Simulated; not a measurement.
```
Ni O
1.0
     2.16096   -2.16096    0.00000
     2.16096    2.16096    0.00000
     0.00000    0.00000    3.91031
Ni O
2 2
Direct
  0.00000 0.00000 0.00000
  0.50000 0.50000 0.50000
  0.50000 0.50000 0.00000
  0.00000 0.00000 0.50000
```

Space group I4/mmm; changed on purpose from its base cell (strain +0.050 along x and y, -0.050 along z, atoms carried along); computed pressure about −5 GPa in this cell; spin-polarised.

The calculation used DFT PBEsol, scalar-relativistic, plane waves, PAW.

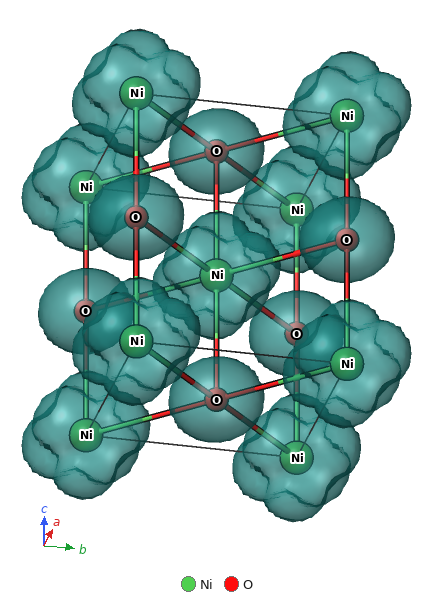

NiO. Isosurfaces of the spin density (up minus down) at +0.06 (teal) and −0.06 e/Å³ (pink), seen at an oblique angle. Sticks mark near contacts.

In a PAW calculation such maps are meaningful between the atoms, not at the nuclei.

Q: Where is the spin, and how is it ordered?

A: The largest spin moments sit on Ni: +1.1 μB (×2) in one cell of 4 atoms, with smaller moments on other sites: O (up to +0.22 μB): parallel moments (a ferromagnetic arrangement) in this solution. The cell of the calculation (2 atoms) carries 1.4 μB of net spin moment. Only one sign reaches the isovalue.

Run time: the PBEsol single point behind this (2 atoms in its input) needed 54 s on 2 threads of Intel Xeon Platinum 8375C (Ice Lake), with a peak memory of 0.98 GiB. Launch command: `dft run input.yaml --threads 2 --pin off --max-ram 5120MiB --backend cpu --events-out ev --progress --plain --runs-dir out`. The host was shared, and the program was a development build.
